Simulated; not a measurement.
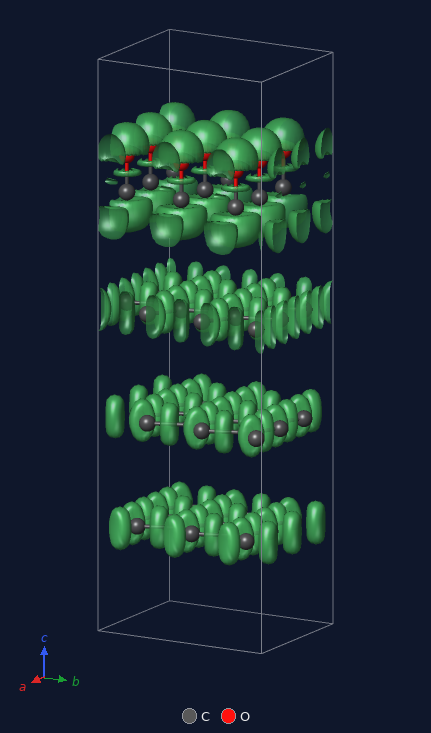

C₇O (slab). Isosurface of the electron localisation function at 0.8 (green), seen slightly off an axis. Only the valence region is drawn (cores and ρ < 0.01 e/Å³ removed). Sticks mark near contacts.

The SCF solution may not be the lowest one.

Level of theory: DFT PBE+D3(BJ), scalar-relativistic, plane waves, PAW.

```
CELL_PARAMETERS angstrom
2.46494 0.00000 0.00000
1.23248 2.13469 0.00000
0.00000 0.00000 26.89866
ATOMIC_POSITIONS crystal
C 0.16562 0.16562 0.31600
C 0.49896 0.49896 0.31603
C 0.49831 0.49831 0.44130
C 0.83164 0.83164 0.44135
C 0.83245 0.83245 0.56702
C 0.16578 0.16578 0.56703
C 0.16164 0.16164 0.69407
O 0.16167 0.16167 0.73623
```

Q: Where are the electrons localised?

A: At this value the surface marks out nine regions between bonded C–C atoms, one region between bonded C–O atoms, one lobe on C, pointing away from the bonds (lone pairs) and one lobe on O, pointing away from the bonds (lone pairs, which may merge into one lobe), counted in one cell of 8 atoms. Counts are for one cell; the picture repeats the cell along the surface.

Values along some short contacts:
C–O (1.13 Å): the ELF peaks at about 0.85 between the atoms. C–C (1.42 Å): the ELF peaks at about 0.95 between the atoms.

Timing: the PBE+D3(BJ) relaxation behind this (8 atoms in its input) needed 2.9 min of wall time on one thread of Intel Xeon 6975P-C (Granite Rapids), with a peak memory of 0.45 GiB. Command: `dft run input.yaml --threads 1 --pin off --max-ram 2560MiB --backend cpu --events-out ev --progress --plain --runs-dir out`. The host was shared, and the program was a development build.
